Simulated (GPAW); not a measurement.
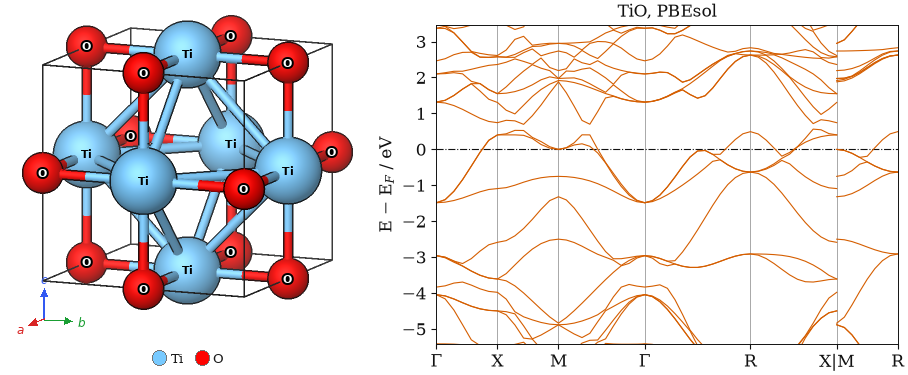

Band structure, beside the structure. Energies are counted from the Fermi level.

System: TiO, space group Pm-3m, 6 atoms in the cell.

```xyz
6
Lattice="4.0867 0.0000 0.0000 0.0000 4.0867 0.0000 0.0000 0.0000 4.0867" Properties=species:S:1:pos:R:3 pbc="T T T"
Ti    2.0433    0.0000    2.0433
Ti    0.0000    2.0433    2.0433
Ti    2.0433    2.0433    0.0000
O     0.0000    0.0000    2.0433
O     2.0433    0.0000    0.0000
O     0.0000    2.0433    0.0000
```

GPAW; PBEsol, PAW data sets generated in the run's folder for this functional, no spin polarisation, no spin-orbit coupling, 7×7×7 k mesh, 800 eV cutoff, Fermi-Dirac smearing of 0.05 eV.

> Is there a gap at the Fermi level?

A metal: bands cross the Fermi level along this path.

> Which levels at R lie nearest to the Fermi level?

At R the nearest levels lie 0.63 eV below and 0.49 eV above the Fermi level.

Semilocal functionals often make such compounds metallic where correlation or magnetic order opens a gap, which also shifts bond lengths. The cell is at −7 GPa in this functional. The cell comes from a database of computed structures, and whether it is the stable form of this composition wasn't checked. Bands are joined in order of energy, so crossings between the computed points show as kinks or gaps.

Timing: the PBEsol band structure behind this (6 atoms in its input) took 3 min of wall time on one thread of AMD EPYC 7R43 (Zen 3). The host was shared, so the time is rough.
